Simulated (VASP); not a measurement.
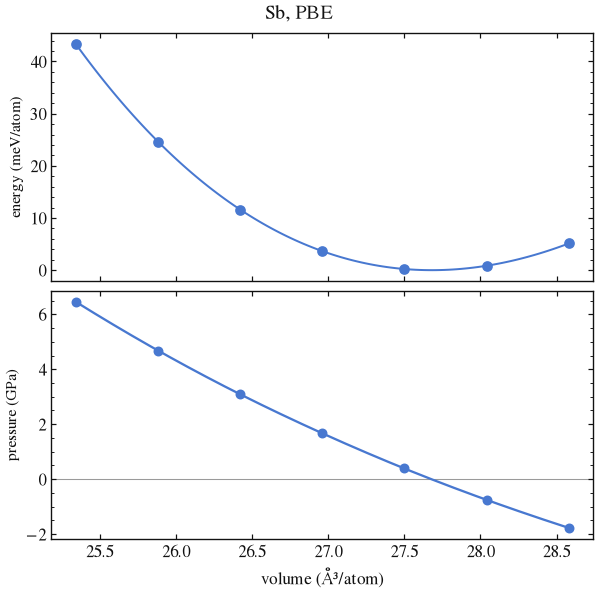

The figure shows the energy and pressure against volume for Sb, space group I4/mmm (No. 139).

Cell as given: a = 3.511 Å, b = 3.511 Å, c = 3.511 Å, α = 126.63°, β = 126.63°, γ = 78.85°; 1 atom.

Method: plane-wave DFT, no spin polarisation; energies at scaled volumes of the given cell, shape and fractions fixed, counted from the fit's minimum, third-order Birch-Murnaghan fit (VASP 6.6.1). Level: PBE.

k mesh 12×12×12; occupations Fermi–Dirac; smearing width 0.05 eV; potentials VASP PAW PBE potentials, recommended; wave cutoff 520 eV.

Give the values behind the plot as a table.

| volume (Å³/atom) | energy (meV/atom) | pressure (GPa) |
| --- | --- | --- |
| 25.34 | 43.30 | 6.45 |
| 25.88 | 24.63 | 4.68 |
| 26.42 | 11.61 | 3.09 |
| 26.96 | 3.65 | 1.67 |
| 27.50 | 0.22 | 0.39 |
| 28.04 | 0.85 | −0.75 |
| 28.58 | 5.11 | −1.77 |

Note: the atomic fractions, and in a volume scan the shape, are frozen while scaling, which makes layered, chain and framework solids too stiff.

Wall-clock times: PBE single point, 15 s; PBE equation of state (6 runs), 14 s to 1.8 min each. They ran on one MPI rank of Intel Xeon 6975P-C (Granite Rapids). Launch command: `mpirun -np 1 vasp_std > vasp.out`. Each time covers all that its run computed. The hosts were shared with other jobs.
